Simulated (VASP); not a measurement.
## Re: 7 runs along one coordinate

System: Re (Fm-3m, 1 atom in the cell).
Method: Kohn-Sham DFT of a periodic cell, r2SCAN, VASP PAW PBE potentials, recommended, no spin polarisation (VASP 6.6.1).

The 7 runs differ only in the geometry, by an even scaling of the cell at fixed fractional positions. The structure derives from an entry of the Crystallography Open Database.

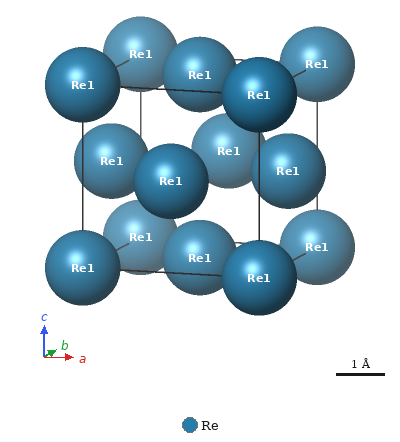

Figure 1. The structure of run 4 (spheres-only view of the cell 4 times as large as that of the calculation, set on its symmetry axes, seen slightly off an axis; atoms are numbered from 1 in the order of the input).

### INCAR of run 4
```
PREC = Accurate
ENCUT = 520
EDIFF = 1E-6
ISMEAR = -1
SIGMA = 0.05
LREAL = F
LASPH = T
NELM = 80
ALGO = Normal
ISIF = 2
LWAVE = F
LCHARG = T
METAGGA = R2SCAN
LMIXTAU = T
LELF = T
LVHAR = T
```

### KPOINTS of run 4
```
Automatic mesh
0
Gamma
  12 12 12
```

### POSCAR of run 4
```
Re
1.0
    0.0000000000      1.9750000000      1.9750000000
    1.9750000000      0.0000000000      1.9750000000
    1.9750000000      1.9750000000      0.0000000000
Re
1
Direct
    0.0000000000      0.0000000000      0.0000000000
```

Command:
```bash
cat potpaw_PBE.64/Re/POTCAR > POTCAR
mpirun -np 1 vasp_std > vasp.out
```

Run 3 has the same physical settings and fractional positions; its lattice vectors (Å) are:
```
   0.000000    1.961745    1.961745
   1.961745    0.000000    1.961745
   1.961745    1.961745    0.000000
```

### Results, with one run withheld

| run | volume per atom (Å³) | free energy per atom, from the lowest run given (meV) | pressure (GPa) |
| --- | --- | --- | --- |
| 1 | 14.483 | 6.44 | 7.59 |
| 2 | 14.791 | 0.00 | −1.17 |
| 3 | 15.099 | ? | ? |
| 4 | 15.407 | 32.43 | −15.56 |
| 5 | 15.716 | 68.10 | −21.54 |
| 6 | 16.024 | 114.87 | −27.11 |
| 7 | 16.332 | 171.54 | −32.00 |

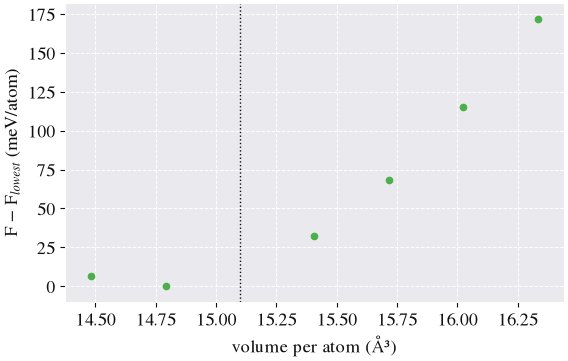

Figure 2. Free energy per atom of the runs given; the dotted line marks run 3.

Fit the runs given and predict run 3.

A cubic polynomial in V^(−2/3) (the Birch–Murnaghan form), fitted to the 6 runs given, misses them by at most 0.04 meV per atom. With x = V^(−2/3) − 0.16131 Å⁻², it reads F = 35.14 − 14325 x + 1.4471e+06 x² + 2.0398e+06 x³ (meV per atom). At run 3 it gives 9.24 meV per atom, and the run itself gives 9.23. The slope of the fit gives a pressure −dF/dV of −8.56 GPa there, and the run prints −8.71 GPa. The two needn't agree exactly: the fit is approximate, and the printed stress carries an error of its own. The fit has its minimum at 14.758 Å³ per atom, where V d²F/dV² gives 394 GPa: the bulk modulus at this level, since symmetry fixes the shape and the positions.

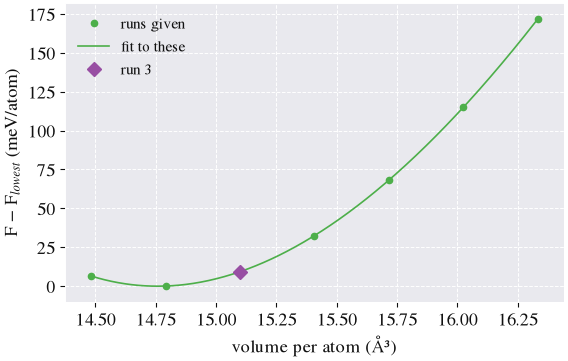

Figure 3. The fit and the withheld run.

### OSZICAR and lines of OUTCAR (run 3)
```
N       E                     dE             d eps       ncg     rms          rms(c)
DAV:   1    -0.373850470710E+02   -0.37385E+02   -0.36359E+03  1666   0.114E+03
DAV:   2    -0.525037847771E+02   -0.15119E+02   -0.14105E+02  1099   0.107E+02
DAV:   3    -0.530336931814E+02   -0.52991E+00   -0.52489E+00  1757   0.250E+01
DAV:   4    -0.530348723581E+02   -0.11792E-02   -0.11791E-02  1162   0.140E+00
DAV:   5    -0.530348850473E+02   -0.12689E-04   -0.12690E-04  1862   0.223E-01    0.239E+01
DAV:   6    -0.521070821536E+02    0.92780E+00   -0.46939E-01  1638   0.146E+01    0.118E+01
DAV:   7    -0.558974242607E+02   -0.37903E+01   -0.36680E+01  1673   0.298E+01    0.337E+00
[...]
DAV:  19    -0.545993347890E+02   -0.22118E+01   -0.21746E+01   525   0.170E-02    0.491E-01
DAV:  20    -0.633828044123E+02   -0.87835E+01   -0.13091E+02   840   0.293E+00    0.418E-01
DAV:  21    -0.523875420173E+02    0.10995E+02   -0.32975E+01  1302   0.440E+00    0.613E-03
DAV:  22    -0.523875589013E+02   -0.16884E-04   -0.76129E-06  1435   0.112E-01    0.546E-03
DAV:  23    -0.922420569167E+02   -0.39854E+02   -0.39780E+02   798   0.510E-02    0.111E+00
DAV:  24    -0.523875331940E+02    0.39855E+02   -0.55027E+01  1533   0.883E+00    0.142E-02
DAV:  25    -0.523875488099E+02   -0.15616E-04   -0.76230E-05  1554   0.303E-01    0.183E-02
DAV:  26    -0.523875559647E+02   -0.71548E-05   -0.30377E-06   735   0.521E-02    0.126E-02
DAV:  27    -0.523875563585E+02   -0.39376E-06   -0.37851E-07   525   0.166E-02
   1 F= -.52387556E+02 E0= -.52384989E+02  d E =-.513386E-02
[... from OUTCAR:]
  free energy    TOTEN  =       -52.38755636 eV
  energy without entropy =      -52.38242250  energy(sigma->0) =      -52.38498943
 E-fermi :   7.6576     XC(G=0): -14.8349     alpha+bet :-14.3337
  free  energy   TOTEN  =       -52.3875563585 eV
  energy  without entropy=      -52.3824224986  energy(sigma->0) =      -52.38498943
```

Notes: Spin–orbit coupling is left out, which matters for Re.

Wall times: r2SCAN single point, 21 s; r2SCAN equation of state (6 runs), 16 to 30 s each. They ran on one MPI rank of Intel Xeon 6975P-C (Granite Rapids). This isn't a like-for-like benchmark. The hosts were shared, so the times are rough.
